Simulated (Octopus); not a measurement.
# HgSe (F-43m) in Octopus: reference runs

Reference runs on HgSe: the cell as given.

All numbers are computed with Octopus 16.4; they aren't measurements. Logs are shortened: lines on timing, memory, paths and dates and some standing lists are left out, and cuts for length are marked.

## Step 1: The crystal as given

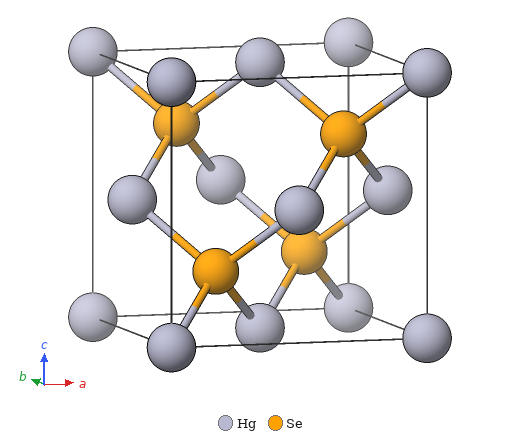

The structure, seen slightly off an axis (mercury light grey, selenium orange).

## Step 2: Single point, PBE

Contents of inp:

```
CalculationMode = gs
UnitsOutput = eV_Angstrom
PeriodicDimensions = 3
ExperimentalFeatures = yes
PseudopotentialSet = pseudodojo_pbe
%LatticeParameters
 1*angstrom | 1*angstrom | 1*angstrom
%
%LatticeVectors
 0 | 3.039 | 3.039
 3.039 | 0 | 3.039
 3.039 | 3.039 | 0
%
%ReducedCoordinates
 "Hg" | 0 | 0 | 0
 "Se" | 0.75 | 0.75 | 0.75
%
%Spacing
 0.13023621*angstrom | 0.13023621*angstrom | 0.13023621*angstrom
%
DerivativesOrder = 8
%KPointsGrid
 8 | 8 | 8
%
KPointsUseSymmetries = yes
XCFunctional = gga_x_pbe + gga_c_pbe
SmearingFunction = fermi_dirac
Smearing = 0.05*eV
ExtraStates = 6
Eigensolver = chebyshev_filter
ConvRelDens = 3e-7
MaximumIter = 120
```

Potentials or basis: pseudodojo_pbe (PseudoDojo 0.5, PBE).

The run is started by

```bash
OMP_NUM_THREADS=1 octopus > out.log
```

out.log:

```text
Running octopus

Version                : 16.4
Optional libraries     :

************************** Calculation Mode **************************
Input: [CalculationMode = gs]
**********************************************************************

Input: [SpinComponents = unpolarized]

******************************* Space ********************************
Octopus will run in 3 dimension(s).
Octopus will treat the system as periodic in 3 dimension(s).
**********************************************************************

Input: [AllElectronType = no]
Input: [PseudopotentialSet = pseudodojo_pbe]
Reading Coordinates from ReducedCoordinates block

****************************** Species *******************************
  Species 'Hg'
    type             : pseudopotential
    file             : 'Hg.upf'
    file format      : UPF2
    valence charge   : 20.0
    atomic number    :  80
    form on file     : kleinman-bylander
    lmax             : 3
    llocal           : -1
    projectors per l : 2
    total projectors : 8
    application form : kleinman-bylander
    orbitals         : 10
    bound orbitals   : 10

  Species 'Se'
    type             : pseudopotential
    file             : 'Se.upf'
    file format      : UPF2
    valence charge   : 16.0
    atomic number    :  34
    form on file     : kleinman-bylander
    lmax             : 2
    llocal           : -1
    projectors per l : 2
    total projectors : 6
    application form : kleinman-bylander
    orbitals         :  9
[... 260 lines left out ...]
 ediff =        2.87E+02 abs_dens =  1.10E+00 rel_dens =  3.05E-02
Matrix vector products: 725
Converged eigenvectors: 1

#  State  KPoint  Eigenvalue [eV]  Occupation    Error
      1       1     -110.752661    2.000000   ( 8.0E-09)
      1       2     -110.752661    2.000000   ( 9.8E-08)
      1       3     -110.752660    2.000000   ( 1.6E-07)
      1       4     -110.752660    2.000000   ( 1.6E-07)
      1       5     -110.752660    2.000000   ( 1.8E-07)
      1       6     -110.752659    2.000000   ( 1.8E-07)
      1      10     -110.752659    2.000000   ( 2.0E-07)
      1       7     -110.752659    2.000000   ( 1.8E-07)
[... 23 lines left out ...]
     24      16       15.739419    0.000000   ( 1.1E-01)
     24      26       15.865409    0.000000   ( 1.0E-01)
     24      27       15.896127    0.000000   ( 9.9E-02)
     24      10       15.979152    0.000000   ( 1.3E-01)
     24       8       16.200747    0.000000   ( 1.2E-01)
     24      28       16.290942    0.000000   ( 1.0E-01)
     24      21       16.390902    0.000000   ( 1.3E-01)
     24      25       17.248966    0.000000   ( 1.2E-01)

Density of states:

-----------------------------------%----------------------%-----------
-----------------------------------%----------------------%-----------
-----------------------------------%----------------------%-----------
-----------------------------------%----------------------%-----------
----------------------------%------%----------------------%-----------
----------------------------%------%----------------------%-----------
----------------------------%------%----------------------%-----------
----------------------------%------%----------------------%-%----%----
%---------------------------%------%------------------%---%%%--%%%-%--
%---------------------------%------%------------------%---%%%%%%%%%%%-
                                                             ^

Fermi energy =     2.620909 eV

**********************************************************************

** Warning:
**   Symmetrization discrepancy ratio (scalar) =  7.63042E-03

*********************** SCF CYCLE ITER #    2 ************************
 etot  = -7.83167090E+03 abs_ev   =  3.82E+00 rel_ev   =  3.51E-03
 ediff =        4.07E-01 abs_dens =  3.52E-01 rel_dens =  9.79E-03
Matrix vector products: 725
Converged eigenvectors: 0
[... 127 lines left out ...]
*********************** SCF CYCLE ITER #   13 ************************
 etot  = -7.83335051E+03 abs_ev   =  4.27E-05 rel_ev   =  3.92E-08
 ediff =        5.29E-07 abs_dens =  2.86E-06 rel_dens =  7.93E-08
Matrix vector products: 725
Converged eigenvectors: 29

#  State  KPoint  Eigenvalue [eV]  Occupation    Error
      1       1     -111.891167    2.000000   ( 2.8E-08)
      1       2     -111.891166    2.000000   ( 2.8E-08)
      1       3     -111.891166    2.000000   ( 2.8E-08)
      1       4     -111.891166    2.000000   ( 3.0E-08)
      1       5     -111.891165    2.000000   ( 2.9E-08)
      1       6     -111.891165    2.000000   ( 2.9E-08)
      1      10     -111.891165    2.000000   ( 2.9E-08)
      1       7     -111.891165    2.000000   ( 2.9E-08)
[... 23 lines left out ...]
     24      25       14.568462    0.000000   ( 6.0E-02)
     24      22       14.677126    0.000000   ( 3.5E-02)
     24      26       14.874148    0.000000   ( 4.9E-02)
     24      17       14.947251    0.000000   ( 5.2E-02)
     24      23       15.070465    0.000000   ( 4.7E-02)
     24      21       15.324242    0.000000   ( 6.3E-02)
     24      28       15.337164    0.000000   ( 4.4E-02)
     24      27       15.507987    0.000000   ( 4.9E-02)

Density of states:

------------------------------------%---------------------------------
------------------------------------%---------------------------------
------------------------------------%---------------------------------
------------------------------------%---------------------------------
----------------------------%-------%----------------------%----------
----------------------------%-------%---------------------%%----------
----------------------------%-------%---------------------%%----------
----------------------------%-------%---------------------%%-%----%---
%---------------------------%-------%------------------%--%%-%--%%%%%-
%---------------------------%-------%------------------%--%%%%%%%%%%%%
                                                              ^

Fermi energy =     2.849217 eV

**********************************************************************

Info: SCF converged in   13 iterations

** Warning:
**   Some of the states are not fully converged!

Info: Number of matrix-vector products:       9425
Info: Finished writing information to 'restart/gs'.

Octopus emitted 16 warnings.
```

It took 8.8 min on 1 thread of Arm Neoverse V1, shared host; peak memory 1.2 GiB.

Results:

```yaml
Free_energy: -7833.3509 eV
Band_gap_on_the_k_mesh: none (metal or under the smearing width)
```
